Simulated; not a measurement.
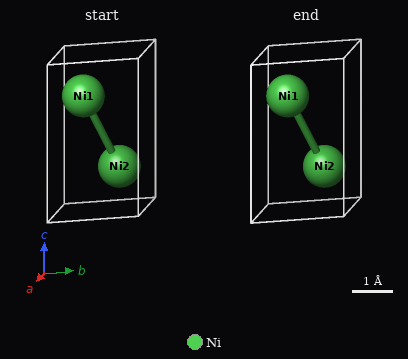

The structure of crystalline Ni (set up in P6_3/mmc) before (left) and after (right) a relaxation, at one scale.

A ball-and-stick model of the cell of the calculation, seen slightly off an axis.

The run lets cell and atoms move.

Computed with Kohn-Sham DFT of a periodic cell, PBE, built-in PAW.

Input file:
```yaml
crystal:
  lattice:
    - [2.4480228978, 0.0, 0.0]
    - [-1.2240114489, 2.1200500186, 0.0]
    - [0.0, 0.0, 4.07280757]
  atoms:
    - { symbol: Ni, position: [0.6666666667, 0.3333333333, 0.75], spin: 1.0 }
    - { symbol: Ni, position: [0.3333333333, 0.6666666667, 0.25], spin: 1.0 }
hamiltonian:
  xc: pbe
  pseudopotentials: { kind: paw }
magnetization:
  spin_polarized: true
kpoints:
  mp_grid: { grid: [12, 12, 7] }
scf:
  occupations: { method: fermi_dirac, width: 0.05 }
output:
  forces: true
  stress: true
  eigenvalues: true
relax:
  f_tol: 0.01
  max_steps: 40
  cell: { stress_tol: 0.05 }
```

Command:
```bash
dft run input.yaml --threads 2 --pin off --max-ram 5632MiB --backend cpu --events-out ev --progress --plain --runs-dir out
```

### What changed between the two?

Over 4 accepted moves (5 points after the start) the energy falls by 9.4 meV per atom. All forces vanish by symmetry, so only the cell relaxes. Pressure: 7.29 GPa at the start and −0.02 GPa at the end. The SCF was repeated once at an unchanged geometry on a basis and grid sized afresh for the cell, which shifted the energy by 0.1 meV per atom at most. No atom moves by more than 0.005 Å relative to the cell. The volume changes by +3.5 %, with a = b 2.448 → 2.489 Å (+1.7 %), c 4.073 → 4.076 Å (+0.1 %). Near-neighbour distances that change, for instance: Ni1–Ni1 2.448 → 2.489 Å, Ni1–Ni2 2.479 → 2.494 Å. The space group stays P6_3/mmc (No. 194).

Limits of the set-up: only the magnetic order of this start and cell was tried (total moment 1.3 μB per cell).

The PBE cell relaxation behind this (2 atoms in its input) took 13 s of wall time on 2 threads of Arm Neoverse V2, with a peak memory of 0.34 GiB. The host was shared with other jobs. The program was a development build.
